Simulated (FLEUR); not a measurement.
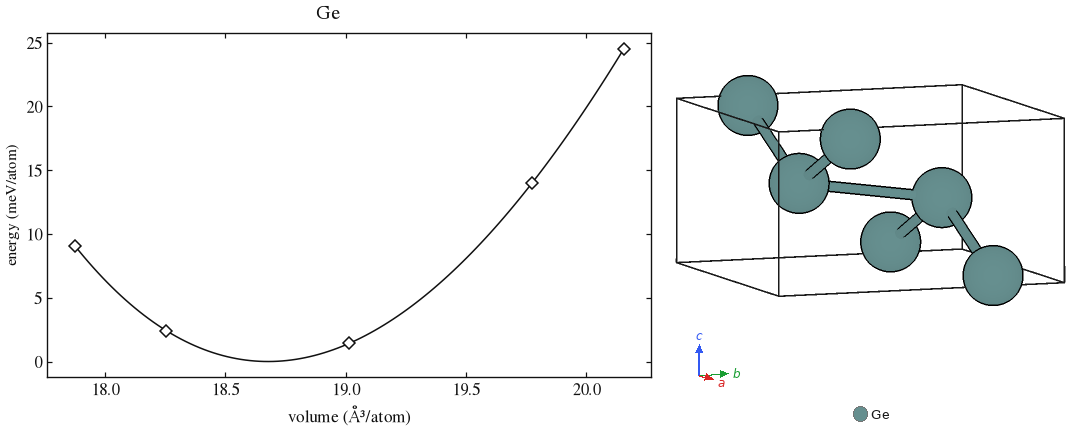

Energy against volume for Ge, space group Imma (No. 74). The conventional cell is drawn beside the plot.

A third-order Birch–Murnaghan fit gives V0 = 18.68 Å³/atom, B0 = 77.5 GPa and B′ = 4.7. The energy is 9.08 meV/atom at volume 17.87 Å³/atom and 24.52 meV/atom at 20.16 Å³/atom; the lowest computed point is at volume 19.01 Å³/atom (1.43 meV/atom).

Method: all-electron LAPW DFT, no spin polarisation; energies at scaled volumes of the given cell, shape and fractions fixed, counted from the fit's minimum, third-order Birch-Murnaghan fit (FLEUR MaX-R8.1 (later development tree)). Level: r2SCAN.

| setting | value |
| --- | --- |
| k mesh | 11×11×11 |
| occupations | Fermi–Dirac |
| smearing width | 0.05 eV |
| potentials | all electron |
| program settings | basis FLAPW, kmax 4.32 1/bohr |

Cell as given: a = 3.914 Å, b = 3.914 Å, c = 3.914 Å, α = 100.77°, β = 94.74°, γ = 136.93°; 2 atoms.

Keep in mind: shape and atomic fractions are frozen while scaling, which makes layered, chain and framework solids too stiff.
